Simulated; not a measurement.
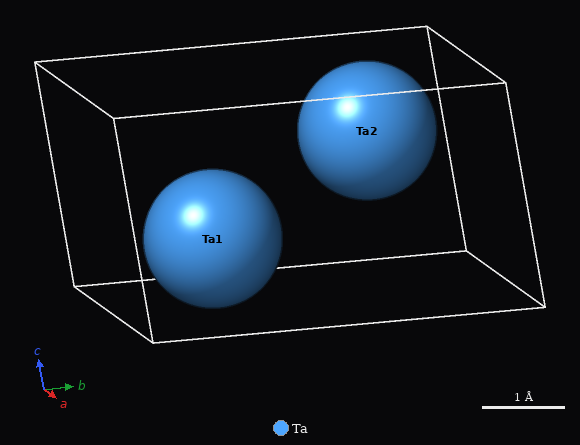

This is the input geometry for a relaxation of solid Ta (set up in P-1). Style: spheres-only. Shown: the cell of the calculation, reduced to other axes, slightly off an axis. Lengths and directions refer to the drawn axes.

The calculation used DFT PBEsol, scalar-relativistic, plane waves, PAW.

The input:
```yaml
crystal:
  lattice:
    - [2.866935449, 0.0, 0.0]
    - [-1.4334677245, 2.4828389298, 0.0]
    - [0.0, 0.0, 5.0914149191]
  atoms:
    - { symbol: Ta, position: [0.6767589124, 0.3429017511, 0.7479967129] }
    - { symbol: Ta, position: [0.3232410876, 0.6570982489, 0.2520032871] }
basis:
  ecutwfc: 420
kpoints:
  mp_grid: { grid: [12, 12, 8] }
hamiltonian:
  xc: pbesol
scf:
  occupations: { method: gaussian, width: 0.15 }
output:
  forces: true
  stress: true
  eigenvalues: true
  write_density: true
  write_potential: true
  elf: true
  volumetric_format: npy
relax:
  adjacent_minimum: "off"
  f_tol: 0.01
  max_steps: 80
```

Launched with:
```bash
dft run input.yaml --threads 2 --pin off --max-ram 5120MiB --backend cpu --events-out ev --progress --plain --runs-dir out
```

Question: Where does the relaxation end?

Answer: The largest moves, 0.39 Å, are those of Ta1 and Ta2. Ta1 goes along [1 0 2]. The cell doesn't change. Near-neighbour distances that change, for instance: Ta1–Ta2 3.046 → 3.553 Å, Ta1–Ta2 (another image) 3.080 → 3.553 Å, Ta1–Ta2 (another image) 3.056 → 2.921 Å, Ta1–Ta2 (another image) 3.027 → 2.922 Å. Within 0.06 Å the space group is P2_1/m at the start and Fmmm at the end; at a tighter tolerance it can be lower. Over 4 accepted moves (6 points after the start) the energy falls by 0.288 eV per cell of the calculation. The largest force component goes from 0.25 to 0.0096 eV/Å. The line search rejected the trial step at point 1 of the run, counted from 0. 1 step only repeated the SCF at the same geometry.

Step by step:

| step | E − E(0), meV/atom | largest force component, eV/Å | note |
| --- | --- | --- | --- |
| 0 | 0.00 | 0.2481 |  |
| 1 | 48.40 | 1.6974 | rejected |
| 2 | -8.27 | 0.2453 |  |
| 3 | -40.00 | 0.5474 |  |
| 4 | -114.86 | 0.6020 |  |
| 5 | -143.88 | 0.0096 |  |
| 6 | -143.88 | 0.0096 | same geometry, SCF repeated |

After the run, drawn alike:

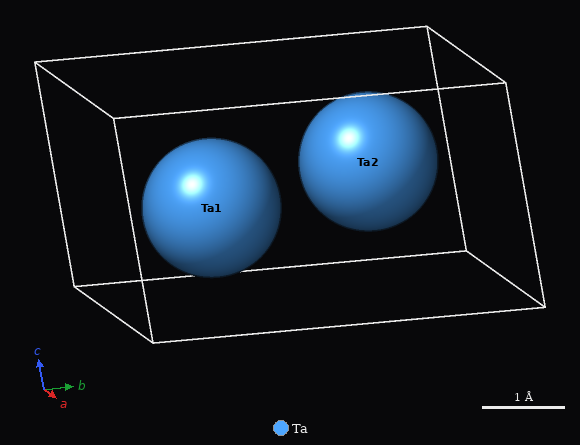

Run time: the PBEsol relaxation behind this (2 atoms in its input) took 44 s of wall time on 2 threads of Intel Xeon Platinum 8488C (Sapphire Rapids), with a peak memory of 0.65 GiB. The host was shared with other jobs. The program was a development build.
